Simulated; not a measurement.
A series of calculations on FeNi

### One mode

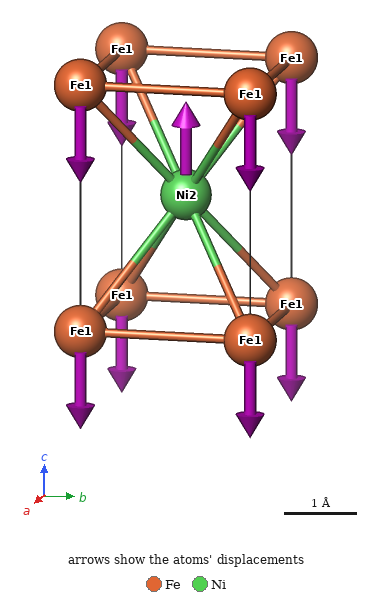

One vibrational mode of a crystal of FeNi at the zone centre. Displacements are drawn as purple arrows; their common scale and sign are arbitrary. The picture is a ball-and-stick view of the cell of the calculation, seen slightly off an axis.

Theory: DFT LDA, scalar-relativistic, plane waves, PAW. Settings: plane-wave cutoff 420 eV; k-point mesh 18 × 18 × 12; occupations gaussian; smearing width 0.2 eV; collinear spin.

The frequencies depend somewhat on the k-mesh and the smearing.

Q: What mode is this, and where does it lie in the spectrum?

A: This is the A₂u mode at 303 cm⁻¹, the highest optical level, infrared-active by symmetry. The Fe sublattice moves against the Ni sublattice, along c; the kinetic energy is shared as Fe 51 %, Ni 49 %. In this calculation the crystal has no gap, so free carriers would screen its infrared response.

### Softest mode

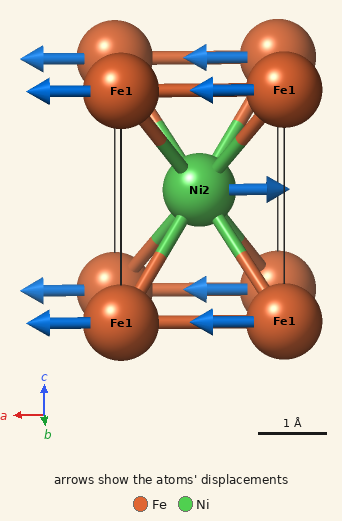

The lowest optical mode of crystalline FeNi at 0.98 times its rest volume, space group P4/mmm (No. 123), at the zone centre. The blue arrows give the relative displacements of the atoms. Style: ball-and-stick. Shown: the cell of the calculation, from a free direction.

Method: DFT LDA, scalar-relativistic, plane waves, PAW. Set-up: plane-wave cutoff 420 eV; k-point mesh 18 × 18 × 12; occupations gaussian; smearing width 0.2 eV; collinear spin.

The frequencies depend somewhat on the k-mesh and the smearing.

> Is this crystal at a minimum with respect to the drawn distortion?

Yes: this softest mode has a real frequency, and so have all others here. That speaks for this wave vector alone: the rest of the zone isn't judged here. This is the E_u mode (doubly degenerate; one member of the set is drawn) at 27.6 meV, the lowest optical level, infrared-active by symmetry. The Fe sublattice moves against the Ni sublattice, along a; the kinetic energy is shared as Fe 51 %, Ni 49 %. In this calculation the crystal has no gap, so free carriers would screen its infrared response.

### Softest mode

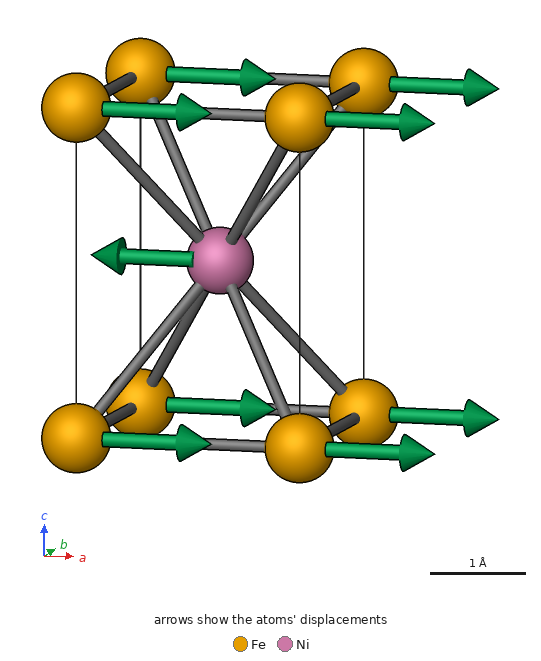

The lowest optical mode of a crystal of FeNi at 1.02 times its rest volume, space group P4/mmm (No. 123), at the zone centre. Displacements are drawn as green arrows; their common scale and sign are arbitrary. Style: ball-and-stick. Shown: the cell of the calculation, slightly off an axis.

The calculation used DFT LDA, scalar-relativistic, plane waves, PAW. Set-up: plane-wave cutoff 420 eV; k-point mesh 18 × 18 × 12; occupations gaussian; smearing width 0.2 eV; collinear spin.

The frequencies depend somewhat on the k-mesh and the smearing.

Is the structure stable against all modes at this point?

Answer. Yes: this softest mode has a real frequency, and so have all others here. That speaks for this wave vector alone: the rest of the zone isn't judged here. This is the E_u mode (doubly degenerate; one member of the set is drawn) at 25.9 meV, the lowest optical level, infrared-active by symmetry. The Fe sublattice moves against the Ni sublattice, along a; the kinetic energy is shared as Fe 51 %, Ni 49 %. In this calculation the crystal has no gap, so free carriers would screen its infrared response.

Cost: 3 timed runs behind this (LDA phonon) needed 2.8 to 6 min of wall time each, on one thread of Arm Neoverse V1 or Intel Xeon 6975P-C (Granite Rapids). Launch command: `dft run input.yaml --threads 1 --pin off --max-ram 3072MiB --backend cpu --events-out ev --progress --plain --runs-dir out`. The hosts were shared, so the times are rough. The program was a development build.
